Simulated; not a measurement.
System: Nb4GaSe8.

Nb4GaSe8, 52 atoms, a = 10.49 Å, b = 10.49 Å, c = 10.49 Å, α = 90.00°, β = 90.00°, γ = 90.00°.

Space group F-43m; computed without spin polarisation.

Computed with DFT r2SCAN, scalar-relativistic, plane waves, PAW.

> What will maps of the valence pseudo-density and electron localisation function show?

Ga–Se (2.43 Å): the density is about 0.52 e/Å³ at the midpoint; the ELF is about 0.70 at the midpoint.
Nb–Se (2.53 Å): ρ is about 0.5 e/Å³ halfway; the ELF is about 0.40 at the midpoint.
Nb–Se (2.80 Å): ρ is about 0.32 e/Å³ halfway; the ELF is about 0.50 at the midpoint.

> Does the calculation give a band gap?

It has no gap at the Fermi level in this calculation; for some compounds with open d or f shells that is a failure of the functional, or of the magnetic order tried, and not a property.

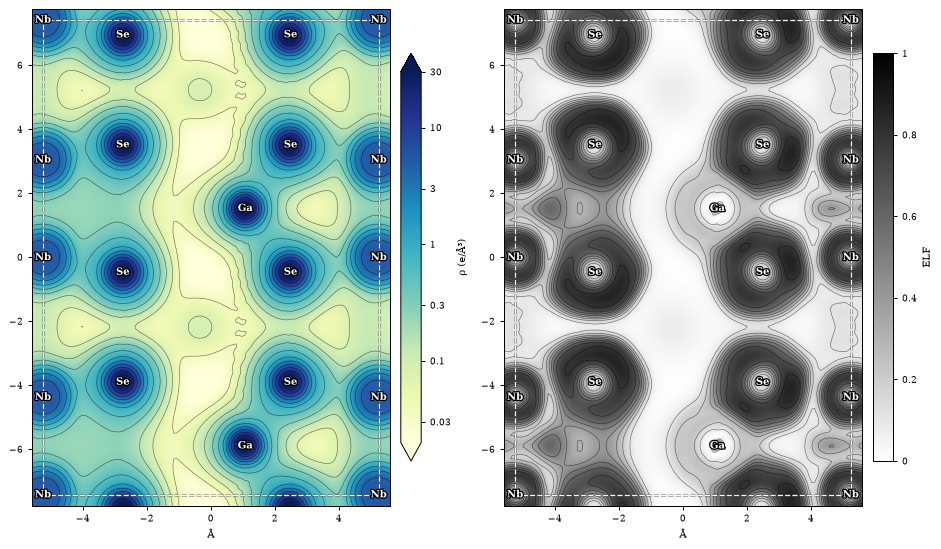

Computed valence pseudo-density and electron localisation function on the (110) plane of the conventional cell, in this order. 

In a PAW calculation such maps are meaningful between the atoms, not at the nuclei.

Cost: the r2SCAN cell relaxation behind this (13 atoms in its input) took 2.2 min of wall time on 8 threads of Arm Neoverse V1, with a peak memory of 2.7 GiB. The command was `dft run input.yaml --threads 8 --pin off --max-ram 22528MiB --backend cpu --events-out ev --progress --plain --runs-dir out`. The host was shared, and the program was a development build.
